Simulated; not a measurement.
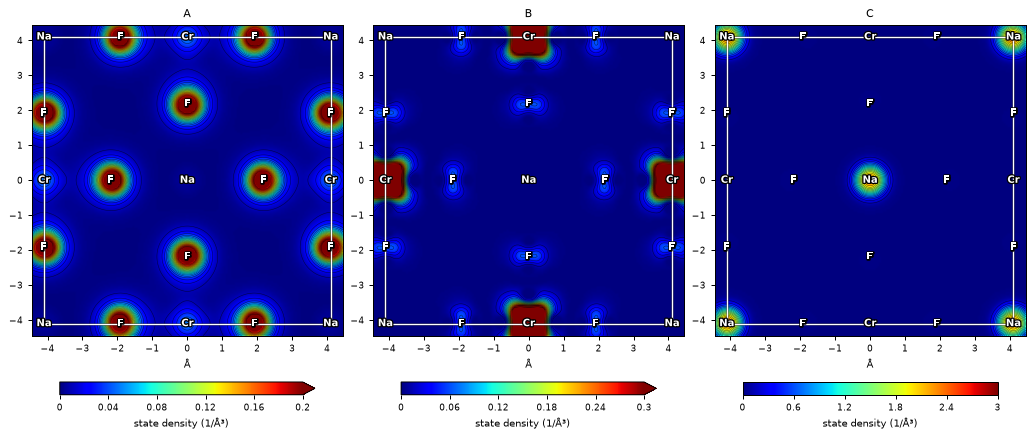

Na₃CrF₆: densities of the states in three energy windows, on the (100) plane of the conventional cell.

Space group Fm-3m; the calculation finds a residual pressure of about −3 GPa at this fixed cell; spin-polarised. Net moment 3.0 μB in the 10-atom cell of the calculation; other magnetic orders weren't tried. The cell comes from a database of computed structures, not from a measurement.

The calculation used DFT r2SCAN, scalar-relativistic, plane waves, PAW.

In a PAW calculation such maps are meaningful between the atoms, not at the nuclei.

```cif
data_structure
_symmetry_space_group_name_H-M 'P 1'
_symmetry_Int_Tables_number 1
_cell_length_a 8.2020
_cell_length_b 8.2020
_cell_length_c 8.2020
_cell_angle_alpha 90.000
_cell_angle_beta 90.000
_cell_angle_gamma 90.000
_cell_volume 551.78
loop_
_atom_site_label
_atom_site_type_symbol
_atom_site_fract_x
_atom_site_fract_y
_atom_site_fract_z
_atom_site_occupancy
Na1 Na 0.25000 0.25000 0.25000 1
Na2 Na 0.75000 0.75000 0.25000 1
Na3 Na 0.75000 0.25000 0.75000 1
Na4 Na 0.25000 0.75000 0.75000 1
Na5 Na 0.75000 0.25000 0.25000 1
Na6 Na 0.25000 0.75000 0.25000 1
Na7 Na 0.25000 0.25000 0.75000 1
Na8 Na 0.75000 0.75000 0.75000 1
Na9 Na 0.50000 0.00000 0.00000 1
Na10 Na 0.00000 0.50000 0.00000 1
Na11 Na 0.00000 0.00000 0.50000 1
Na12 Na 0.50000 0.50000 0.50000 1
Cr1 Cr 0.00000 0.00000 0.00000 1
Cr2 Cr 0.50000 0.50000 0.00000 1
Cr3 Cr 0.50000 0.00000 0.50000 1
Cr4 Cr 0.00000 0.50000 0.50000 1
F1 F 0.00000 0.00000 0.23375 1
F2 F 0.50000 0.50000 0.23375 1
F3 F 0.50000 0.00000 0.73375 1
F4 F 0.00000 0.50000 0.73375 1
F5 F 0.76625 0.00000 0.00000 1
F6 F 0.26625 0.50000 0.00000 1
F7 F 0.26625 0.00000 0.50000 1
F8 F 0.76625 0.50000 0.50000 1
F9 F 0.50000 0.00000 0.26625 1
F10 F 0.00000 0.50000 0.26625 1
F11 F 0.00000 0.00000 0.76625 1
F12 F 0.50000 0.50000 0.76625 1
F13 F 0.00000 0.23375 0.00000 1
F14 F 0.50000 0.73375 0.00000 1
F15 F 0.50000 0.23375 0.50000 1
F16 F 0.00000 0.73375 0.50000 1
F17 F 0.50000 0.26625 0.00000 1
F18 F 0.00000 0.76625 0.00000 1
F19 F 0.00000 0.26625 0.50000 1
F20 F 0.50000 0.76625 0.50000 1
F21 F 0.23375 0.00000 0.00000 1
F22 F 0.73375 0.50000 0.00000 1
F23 F 0.73375 0.00000 0.50000 1
F24 F 0.23375 0.50000 0.50000 1
```

Match the panels to the energy ranges (zero at the valence-band maximum): −21.48 to −21.40 eV, −5.9 to −2.7 eV and −0.6 to 0.0 eV.

Panel A: −5.9 to −2.7 eV, a separate group of bands, mainly F 2p (95 %).
Panel B: −0.6 to 0.0 eV, the top of the valence band, mainly Cr 3d (75 %) and F 2p (20 %).
Panel C: −21.48 to −21.40 eV, a separate group of bands (semicore or deep states), mainly Na 2p (95 %).
The characters are Löwdin shares on a minimal set of atomic orbitals.

Timing: of two timed runs behind this (inputs of 10 atoms), the shorter took 25 s of wall time and the longer 97 s, on 2 threads of Arm Neoverse N1. Launch command: `dft run input.yaml --threads 2 --pin off --max-ram 4096MiB --backend cpu --events-out ev --progress --plain --runs-dir out`. The hosts were shared, so the times are rough. The program was a development build.
